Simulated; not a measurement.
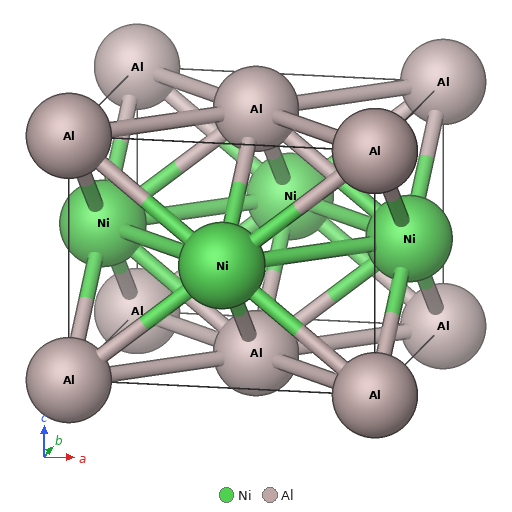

System: AlNi, space group Cmmm (No. 65). The picture shows the conventional cell.

Structure:
```
Ni Al
1.0
     1.93869   -1.95319    0.00000
     1.93869    1.95319    0.00000
     0.00000    0.00000    3.09943
Ni Al
1 1
Direct
  0.50000 0.50000 0.50000
  0.00000 0.00000 0.00000
```

Method: all-electron LAPW DFT, collinear spins; energies at scaled volumes of the given cell, shape and fractions fixed, counted from the fit's minimum, third-order Birch-Murnaghan fit. Level: LDA, collinear spin.

| setting | value |
| --- | --- |
| k mesh | 10×10×9 |
| occupations | Fermi–Dirac |
| smearing width | 0.05 eV |
| potentials | all electron LAPW, scalar relativistic |
| program settings | basis error eV/atom 0.001 |

Describe the result: the energy and pressure against volume. The volume takes the values 11.03, 11.27, 11.50, 11.74, 11.97, 12.21, 12.44 Å³/atom.

A third-order Birch–Murnaghan fit gives V0 = 11.40 Å³/atom, B0 = 185 GPa and B′ = 4.4. The energy is 7.18 meV/atom at volume 11.03 Å³/atom and 46.97 meV/atom at 12.44 Å³/atom; the lowest computed point is at volume 11.50 Å³/atom (0.53 meV/atom). The pressure falls from 6.47 GPa at volume 11.03 Å³/atom to −13.34 GPa at 12.44 Å³/atom, and changes sign near 11.40 Å³/atom.

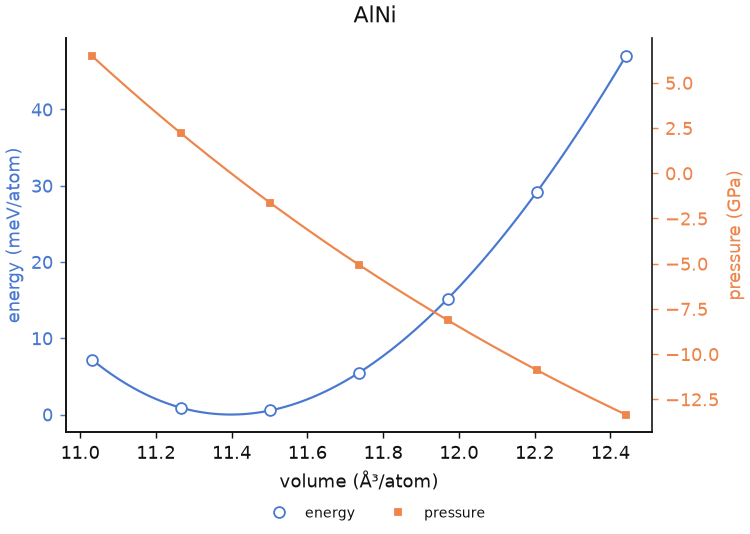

Limits of the calculation: the program warns: seeded moment not kept; the atomic fractions, and in a volume scan the shape, are frozen while scaling, which makes layered, chain and framework solids too stiff.

Cost: the LDA equation of state behind this (2 atoms in its input) took 4.2 min of wall time on 2 threads of Intel Xeon Platinum 8175M (Skylake/Cascade Lake). The host was shared, and the program was a development build.
